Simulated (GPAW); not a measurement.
System: PtS₂ (space group P-3m1).

How it was computed, with GPAW 26.7.0: PAW DFT in plane waves, on a grid or in atomic orbitals, no spin polarisation; energies at scaled volumes of the given cell, shape and fractions fixed, counted from the fit's minimum, third-order Birch-Murnaghan fit. All runs: no spin polarisation.

```
       setting        value
        k mesh        7×7×4
   occupations  Fermi–Dirac
smearing width      0.05 eV
   wave cutoff       600 eV
```

Settings that differ: PBEsol: potentials PAW-data-sets-made-by gpaw-setup-for-the-functional; LDA: potentials GPAW-PAW-data-sets-(gpaw-data-1.2.1).

Describe the result: the pressure against volume, with one curve for each functional. The cases: PBEsol; LDA.

The fitted equilibrium volumes, smallest first, are LDA 18.640, PBEsol 19.054 Å³/atom. The fitted bulk moduli, smallest first, are PBEsol 137.7, LDA 146.3 GPa. For PBEsol, the pressure falls from 18.33 GPa at volume 17.17 Å³/atom to −2.16 GPa at 19.36 Å³/atom, and changes sign near 19.05 Å³/atom. For LDA, the pressure falls from 14.56 GPa at volume 17.17 Å³/atom to −5.14 GPa at 19.36 Å³/atom, and changes sign near 18.63 Å³/atom.

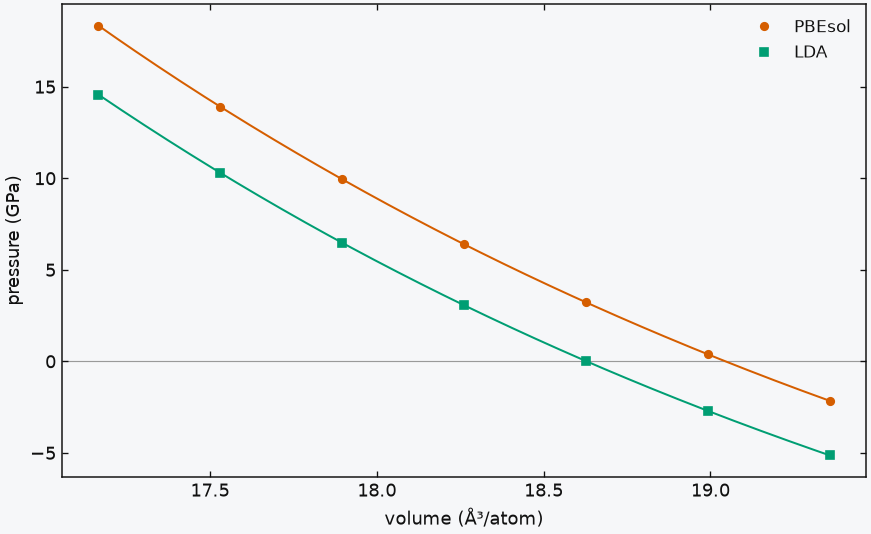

Note: spin-orbit coupling left out, heavy elements; the atomic fractions, and in a volume scan the shape, are frozen while scaling, which makes layered, chain and framework solids too stiff.

Wall-clock times with 3 atoms in the input: LDA equation of state, 2.5 min; PBEsol equation of state, 2.8 min. They ran on one thread of Arm Neoverse V2. Each time covers all that its run computed. The hosts were shared with other jobs, which can slow a run.
